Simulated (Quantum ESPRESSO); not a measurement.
**Electronic-structure run of CO₂ (part 3 of 3)**

Continued. System: CO₂ (Cmce, 6 atoms in the cell). Method: Kohn-Sham DFT of a periodic cell, LDA, GBRV 1.5 LDA, no spin polarisation (Quantum ESPRESSO 7.5); cutoff 612.26 eV, 8×8×4 k-mesh, fermi-dirac of 0.05 eV. The structure derives from a Materials Project entry.

Geometry of the input (Å; fractional positions):
```
2.6359  -2.3874  0.0000
2.6359  2.3874  0.0000
0.0000  0.0000  6.5872
O  0.3065  0.6935  0.6082
O  0.6935  0.3065  0.3918
O  0.1935  0.8065  0.1082
O  0.8065  0.1935  0.8918
C  0.5000  0.5000  0.5000
C  0.0000  0.0000  0.0000
```

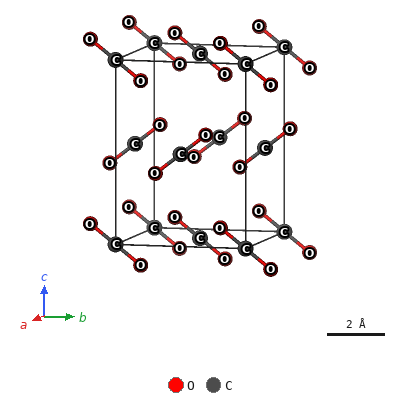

*The structure (ball-and-stick view of the cell 2 times as large as that of the calculation, set on its symmetry axes, seen slightly off an axis). An atom can appear more than once, as a periodic image.*

Summary:

```json
{"quantity": "outcome", "value": "converged"}
{"quantity": "space group (tolerance 0.01 Å)", "value": "Cmce (64)"}
{"quantity": "electrons treated", "value": "32"}
{"quantity": "free energy", "value": "−2069.8904 eV"}
{"quantity": "Fermi energy", "value": "0.483 eV"}
{"quantity": "gap on the k-point mesh", "value": "6.34 eV"}
{"quantity": "gap on the band path", "value": "6.34 eV"}
{"quantity": "pressure", "value": "−2.17 GPa"}
{"quantity": "largest force (length of the vector)", "value": "0.316 eV/Å"}
{"quantity": "hardware", "value": "2 threads of Intel Xeon (Granite Rapids), 32 GiB of memory available, shared host"}
{"quantity": "wall time", "value": "33 s (CPU time 65 s)"}
{"quantity": "peak memory", "value": "0.36 GiB"}
```
